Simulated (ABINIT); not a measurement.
# TaW (Cmmm) in ABINIT: equation of state

Aim: energy against volume of TaW in PBEsol, for its equilibrium volume and stiffness.

Everything below comes from runs of ABINIT 10.8.3 (patched build). Logs are shortened: lines on timing, memory, paths and dates and some standing lists are left out, and cuts for length are marked. The log counts tension as positive stress, the text compression.

## 1. The structure

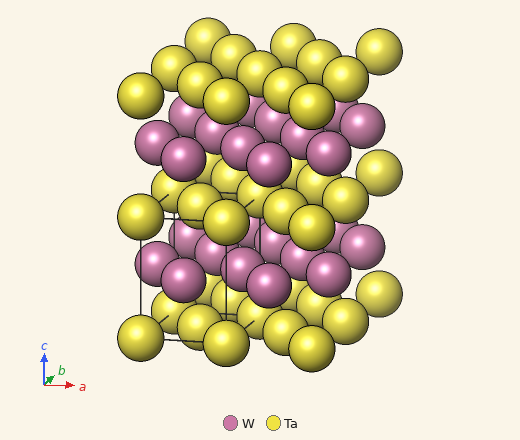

The structure, seen slightly off an axis (tungsten pink, tantalum yellow).

The cell comes from a database or a generator and needn't be the stable form of this composition.

## 2. Equation of state, PBEsol

Contents of run.abi:

```
# Datasets: one volume each
ndtset 7
getwfk -1
scalecart1 3*0.9795861087
scalecart2 3*0.9864848297
scalecart3 3*0.9932883884
scalecart4 3*1.0000000000
scalecart5 3*1.0066227096
scalecart6 3*1.0131594038
scalecart7 3*1.0196128224

# Pseudopotentials
pp_dirpath "./"
pseudos "W.upf, Ta.upf"

# Structure
acell 3*1.0
rprim
     3.0502613430    -4.3596463575     0.0000000000
     3.0502613430     4.3596463575     0.0000000000
     0.0000000000     0.0000000000     8.5442046952
ntypat 2
znucl 74 73
natom 2
typat 1 2
xred
     0.5000000000     0.5000000000     0.5000000000
     0.0000000000     0.0000000000     0.0000000000
chkprim 0
chksymtnons 0
tolsym 1.0e-6

# Plane-wave basis
ecut 1006.821291 eV

# k points
kptopt 1
ngkpt 10 10 6
nshiftk 1
shiftk 0.0 0.0 0.0

# Exchange and correlation
ixc -116133

# Bands and occupations
nband 18
occopt 3
tsmear 0.05 eV

# SCF cycle
nstep 100
tolvrs 1.0e-10

# Output
iomode 3
prtwf 1
prtden 0
prteig 0
prtebands 0
```

Potentials or basis: PseudoDojo NC SR PBEsol v0.4.1 standard.

Command:

```console
> abinit run.abi > log 2>&1
```

run.abo:

```text
.Version 10.8.3 of ABINIT
 DATASET    1 : space group Cm m m (# 65); Bravais oC (1-face-center ortho.)
================================================================================
 Values of the parameters that define the memory need for DATASET  1.
     intxc =       0    ionmov =       0      iscf =       7    lmnmax =       8
     lnmax =       8     mgfft =      48  mpssoang =       4    mqgrid =    3001
     natom =       2  nloc_mem =       1    nspden =       1   nspinor =       1
    nsppol =       1      nsym =       8    n1xccc =    2501    ntypat =       2
    occopt =       3   xclevel =       2
       mpw =        2316          nfft =       43200          nkpt =         124
================================================================================
================================================================================
[... 61 lines left out ...]
 DATASET    7 : space group Cm m m (# 65); Bravais oC (1-face-center ortho.)
================================================================================
 Values of the parameters that define the memory need for DATASET  7.
     intxc =       0    ionmov =       0      iscf =       7    lmnmax =       8
     lnmax =       8     mgfft =      48  mpssoang =       4    mqgrid =    3001
     natom =       2  nloc_mem =       1    nspden =       1   nspinor =       1
    nsppol =       1      nsym =       8    n1xccc =    2501    ntypat =       2
    occopt =       3   xclevel =       2
       mpw =        2620          nfft =       43200          nkpt =         124
================================================================================
================================================================================

--------------------------------------------------------------------------------
------------- Echo of variables that govern the present computation ------------
--------------------------------------------------------------------------------
 -outvars: echo values of preprocessed input variables --------
            acell      1.0000000000E+00  1.0000000000E+00  1.0000000000E+00 Bohr
              amu      1.83850000E+02  1.80947900E+02
          chkprim           0
      chksymtnons           0
             ecut      3.70000000E+01 Hartree
           getwfk          -1
                       outvar_i_n : Printing only first  50 k-points.
              ixc     -116133
           jdtset        1    2    3    4    5    6    7
                       outvar_i_n : Printing only first  50 k-points.
         kptrlatt       10    0    0      0   10    0      0    0    6
          kptrlen1     5.02187054E+01
          kptrlen2     5.05723699E+01
          kptrlen3     5.09211559E+01
          kptrlen4     5.12652282E+01
          kptrlen5     5.16047429E+01
          kptrlen6     5.19398480E+01
          kptrlen7     5.22706840E+01
            natom           2
            nband          18
           ndtset           7
            ngfft          30      30      48
             nkpt         124
            nstep         100
             nsym           8
           ntypat           2
                       prtocc : prtvol=0, do not print more k-points.
           occopt           3
           prtden           0
        prtebands           0
           prteig           0
            rprim1     2.9879936395E+00 -4.2706490107E+00  0.0000000000E+00
                       2.9879936395E+00  4.2706490107E+00  0.0000000000E+00
                       0.0000000000E+00  0.0000000000E+00  8.3697842293E+00
            rprim2     3.0090365415E+00 -4.3007249945E+00  0.0000000000E+00
                       3.0090365415E+00  4.3007249945E+00  0.0000000000E+00
                       0.0000000000E+00  0.0000000000E+00  8.4287283137E+00
            rprim3     3.0297891736E+00 -4.3303861044E+00  0.0000000000E+00
                       3.0297891736E+00  4.3303861044E+00  0.0000000000E+00
                       0.0000000000E+00  0.0000000000E+00  8.4868593119E+00
            rprim4     3.0502613430E+00 -4.3596463575E+00  0.0000000000E+00
                       3.0502613430E+00  4.3596463575E+00  0.0000000000E+00
                       0.0000000000E+00  0.0000000000E+00  8.5442046952E+00
            rprim5     3.0704623381E+00 -4.3885190293E+00  0.0000000000E+00
                       3.0704623381E+00  4.3885190293E+00  0.0000000000E+00
                       0.0000000000E+00  0.0000000000E+00  8.6007904817E+00
            rprim6     3.0904009637E+00 -4.4170167043E+00  0.0000000000E+00
                       3.0904009637E+00  4.4170167043E+00  0.0000000000E+00
                       0.0000000000E+00  0.0000000000E+00  8.6566413349E+00
            rprim7     3.1100855770E+00 -4.4451513272E+00  0.0000000000E+00
                       3.1100855770E+00  4.4451513272E+00  0.0000000000E+00
                       0.0000000000E+00  0.0000000000E+00  8.7117806644E+00
          spgroup          65
           tolsym      1.00000000E-06
           tolvrs      1.00000000E-10
           tsmear      1.83746611E-03 Hartree
            typat      1  2
                       outvars : Printing only first  50 k-points.
           xangst1     1.5811781393E+00 -1.0955056605E-16  2.2145495357E+00
                       0.0000000000E+00  0.0000000000E+00  0.0000000000E+00
           xangst2     1.5923135635E+00  0.0000000000E+00  2.2301454687E+00
                       0.0000000000E+00  0.0000000000E+00  0.0000000000E+00
           xangst3     1.6032953834E+00 -1.0779577481E-16  2.2455262685E+00
                       0.0000000000E+00  0.0000000000E+00  0.0000000000E+00
           xangst4     1.6141287889E+00  0.0000000000E+00  2.2606992035E+00
                       0.0000000000E+00  0.0000000000E+00  0.0000000000E+00
           xangst5     1.6248186951E+00  0.0000000000E+00  2.2756711578E+00
                       0.0000000000E+00  0.0000000000E+00  0.0000000000E+00
           xangst6     1.6353697614E+00  0.0000000000E+00  2.2904486572E+00
                       0.0000000000E+00  0.0000000000E+00  0.0000000000E+00
           xangst7     1.6457864102E+00 -1.0442451928E-16  2.3050378954E+00
                       0.0000000000E+00  0.0000000000E+00  0.0000000000E+00
            xcart1     2.9879936395E+00 -2.0702056676E-16  4.1848921147E+00
                       0.0000000000E+00  0.0000000000E+00  0.0000000000E+00
            xcart2     3.0090365415E+00  0.0000000000E+00  4.2143641568E+00
                       0.0000000000E+00  0.0000000000E+00  0.0000000000E+00
            xcart3     3.0297891736E+00 -2.0370449192E-16  4.2434296559E+00
                       0.0000000000E+00  0.0000000000E+00  0.0000000000E+00
            xcart4     3.0502613430E+00  0.0000000000E+00  4.2721023476E+00
                       0.0000000000E+00  0.0000000000E+00  0.0000000000E+00
            xcart5     3.0704623381E+00  0.0000000000E+00  4.3003952408E+00
                       0.0000000000E+00  0.0000000000E+00  0.0000000000E+00
            xcart6     3.0904009637E+00  0.0000000000E+00  4.3283206675E+00
                       0.0000000000E+00  0.0000000000E+00  0.0000000000E+00
            xcart7     3.1100855770E+00 -1.9733374228E-16  4.3558903322E+00
                       0.0000000000E+00  0.0000000000E+00  0.0000000000E+00
             xred      5.0000000000E-01  5.0000000000E-01  5.0000000000E-01
                       0.0000000000E+00  0.0000000000E+00  0.0000000000E+00
            znucl       74.00000   73.00000

================================================================================

 chkinp: Checking input parameters for consistency, jdtset=   1.

 chkinp: Checking input parameters for consistency, jdtset=   2.
[... 29 lines left out ...]
 getcut: wavevector=  0.0000  0.0000  0.0000  ngfft=  30  30  48
         ecut(hartree)=     37.000   => boxcut(ratio)=   2.09441

--- Pseudopotential description ------------------------------------------------
- pspini: atom type   1  psp file is ./W.upf
12 -116133 3 -1 1396                          pspcod,pspxc,lmax,lloc,mmax
     nproj     2     2     2     2

- pspini: atom type   2  psp file is ./Ta.upf
12 -116133 3 -1 1432                          pspcod,pspxc,lmax,lloc,mmax
     nproj     2     2     2     2

   8.96979861E+02                                ecore*ucvol(ha*bohr**3)
--------------------------------------------------------------------------------

================================================================================

--- !BeginCycle
iteration_state: {dtset: 1, }
solver: {iscf: 7, nstep: 100, nline: 4, wfoptalg: 0, }
tolerances: {tolvrs: 1.00E-10, }
...
[... 1019 lines left out ...]
-Cartesian components of stress tensor (GPa)         [Pressure= -1.7422E+01 GPa]
- sigma(1 1)=  1.70989478E+01  sigma(3 2)=  0.00000000E+00
- sigma(2 2)=  1.74560392E+01  sigma(3 1)=  0.00000000E+00
- sigma(3 3)=  1.77123834E+01  sigma(2 1)=  0.00000000E+00

== END DATASET(S) ==============================================================
================================================================================

 -outvars: echo values of variables after computation  --------
            acell      1.0000000000E+00  1.0000000000E+00  1.0000000000E+00 Bohr
           etotal1    -1.4091636190E+02
           etotal2    -1.4091776191E+02
           etotal3    -1.4091823842E+02
           etotal4    -1.4091788064E+02
           etotal5    -1.4091677085E+02
           etotal6    -1.4091498256E+02
           etotal7    -1.4091258164E+02
            fcart1    -0.0000000000E+00 -0.0000000000E+00 -0.0000000000E+00
                      -0.0000000000E+00 -0.0000000000E+00 -0.0000000000E+00
            fcart2    -0.0000000000E+00 -0.0000000000E+00 -0.0000000000E+00
                      -0.0000000000E+00 -0.0000000000E+00 -0.0000000000E+00
            fcart3    -0.0000000000E+00 -0.0000000000E+00 -0.0000000000E+00
                      -0.0000000000E+00 -0.0000000000E+00 -0.0000000000E+00
            fcart4    -0.0000000000E+00 -0.0000000000E+00 -0.0000000000E+00
                      -0.0000000000E+00 -0.0000000000E+00 -0.0000000000E+00
            fcart5    -0.0000000000E+00 -0.0000000000E+00 -0.0000000000E+00
                      -0.0000000000E+00 -0.0000000000E+00 -0.0000000000E+00
[... 38 lines left out ...]
                       0.0000000000E+00  0.0000000000E+00  0.0000000000E+00
           xangst1     1.5811781393E+00 -1.0955056605E-16  2.2145495357E+00
                       0.0000000000E+00  0.0000000000E+00  0.0000000000E+00
           xangst2     1.5923135635E+00  0.0000000000E+00  2.2301454687E+00
                       0.0000000000E+00  0.0000000000E+00  0.0000000000E+00
           xangst3     1.6032953834E+00 -1.0779577481E-16  2.2455262685E+00
                       0.0000000000E+00  0.0000000000E+00  0.0000000000E+00
           xangst4     1.6141287889E+00  0.0000000000E+00  2.2606992035E+00
                       0.0000000000E+00  0.0000000000E+00  0.0000000000E+00
           xangst5     1.6248186951E+00  0.0000000000E+00  2.2756711578E+00
                       0.0000000000E+00  0.0000000000E+00  0.0000000000E+00
           xangst6     1.6353697614E+00  0.0000000000E+00  2.2904486572E+00
                       0.0000000000E+00  0.0000000000E+00  0.0000000000E+00
           xangst7     1.6457864102E+00 -1.0442451928E-16  2.3050378954E+00
                       0.0000000000E+00  0.0000000000E+00  0.0000000000E+00
             xred      5.0000000000E-01  5.0000000000E-01  5.0000000000E-01
                       0.0000000000E+00  0.0000000000E+00  0.0000000000E+00
 Calculation completed.
```

It took 26 min on 1 thread of Intel Xeon Platinum 8259CL at 2.50GHz (Skylake/Cascade Lake), shared host; peak memory 0.18 GiB.

What came out:

```
Equilibrium volume                        : 16.52 Å³/atom
Bulk modulus at fixed shape and positions : 263 GPa
Pressure derivative of the bulk modulus   : 4.1
```

Energy against volume, from the lowest point:
```tsv
volume (Å³/atom)	energy (meV/atom)
15.827	25.53
16.163	6.48
16.500	0.00
16.837	4.87
17.174	19.97
17.510	44.30
17.847	76.96
```

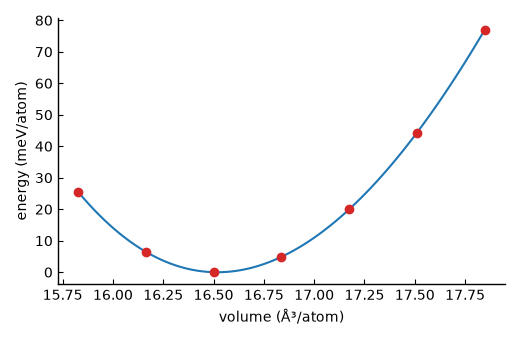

Energy against volume with the fitted curve.

Caveat: pressures at fixed basis lie under the slope of the energies; the cell was scaled at fixed shape and fractional positions, which overstates the stiffness of a crystal with free parameters, most of all of layers and chains. The run has no spin-orbit coupling, so splittings on Ta, W are missing.
